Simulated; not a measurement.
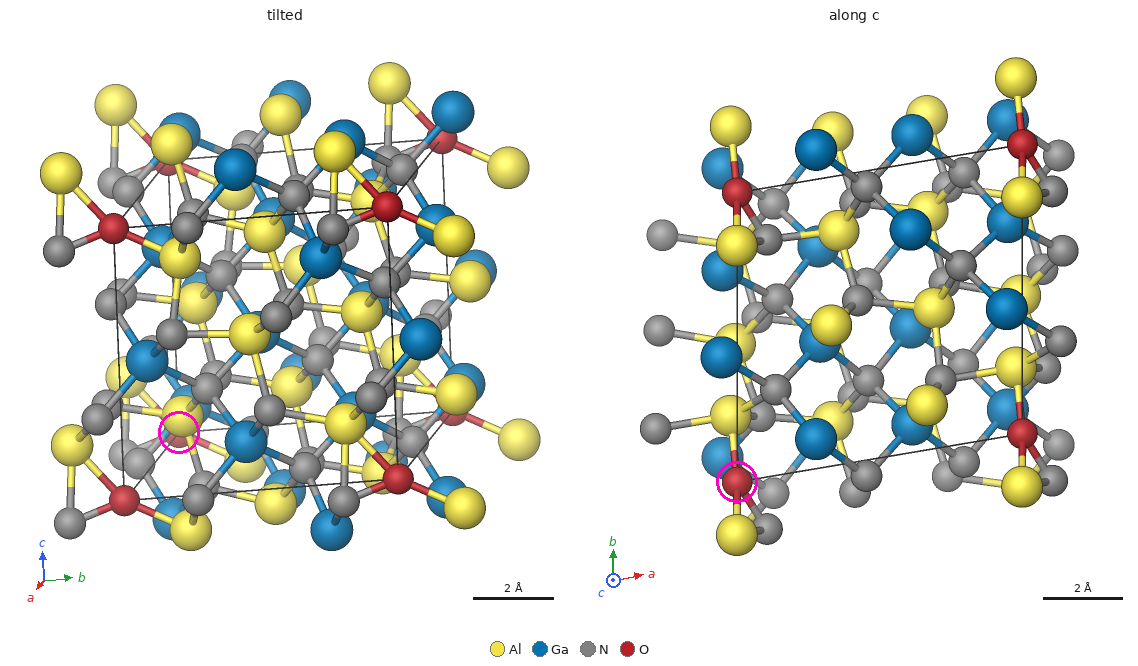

Ball-and-stick representation of a periodic structure, projected slightly off an axis and along the c axis. One simulation cell is framed, with atoms on its boundary repeated. The first bonded neighbours in the surrounding cells are also shown.

Counted as bonded: Al–N up to 2.39 Å, Al–O up to 2.43 Å, Ga–N up to 2.46 Å, N–O up to 1.59 Å (cut-off distances).

The composition is Al9Ga9N18O.

**What is the coordination of Ga?**

Each Ga has four N in a distorted tetrahedral arrangement at about 1.9 to 2.0 Å. Some metal-metal contacts may not be counted.

**Is the bonded network molecular, chain-like, layered or three-dimensional?**

The bonds build a three-dimensional framework.

Provenance: a structure listed in the Materials Project, repeated into a supercell with a point defect put in. The atoms were relaxed in a fixed cell with the program, DFT PBE, scalar-relativistic, plane waves, PAW.

The PBE relaxation behind this (37 atoms in its input) took 3.1 min on 4 threads of Arm Neoverse V2, with a peak memory of 1.4 GiB. The host was shared, and the program was a development build.
